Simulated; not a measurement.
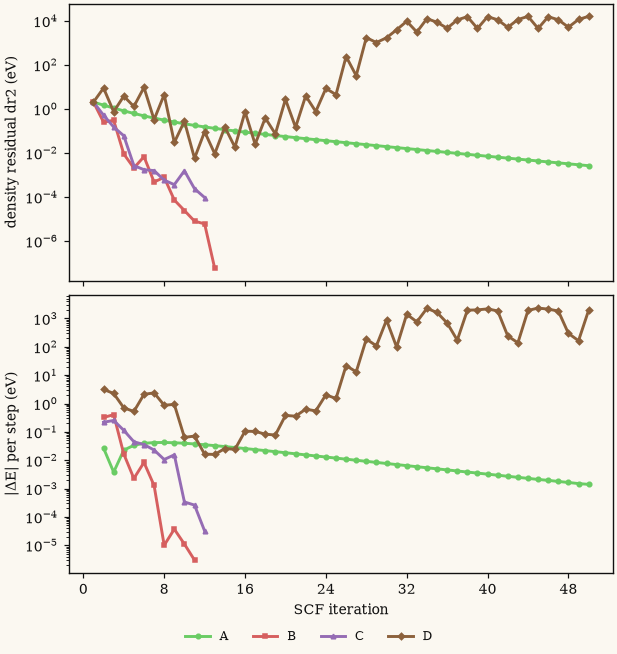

Convergence of one system under several settings.
The run: Cu$_{2}$O (Pn-3m, 6 atoms in the cell), by DFT, PBE, PAW, plane waves, scalar-relativistic; cutoff 420 eV, 6×6×6 k-mesh, Fermi–Dirac smearing of 0.05 eV, collinear spins.

A: linear mixing, beta 0.05, no preconditioner
B: Broyden, beta 0.4, magnetisation mixing 0.4
C: iteration limit 12
D: Anderson, beta 1.0, history 2, no preconditioner

> How did each run end?

Run B converged in 13 iterations. Run A stopped unconverged after 50 (slow but unfinished convergence). Run C stopped unconverged after 12 (cut off while converging fast). Run D stopped unconverged after 50 (divergence).

Cost: 4 timed runs behind this (inputs of 6 atoms; 3 unconverged or failed) lasted 16 s to 6.1 min of wall time each, on 2 threads of Arm Neoverse V1. The hosts were shared, so the times are rough. The program was a development build.
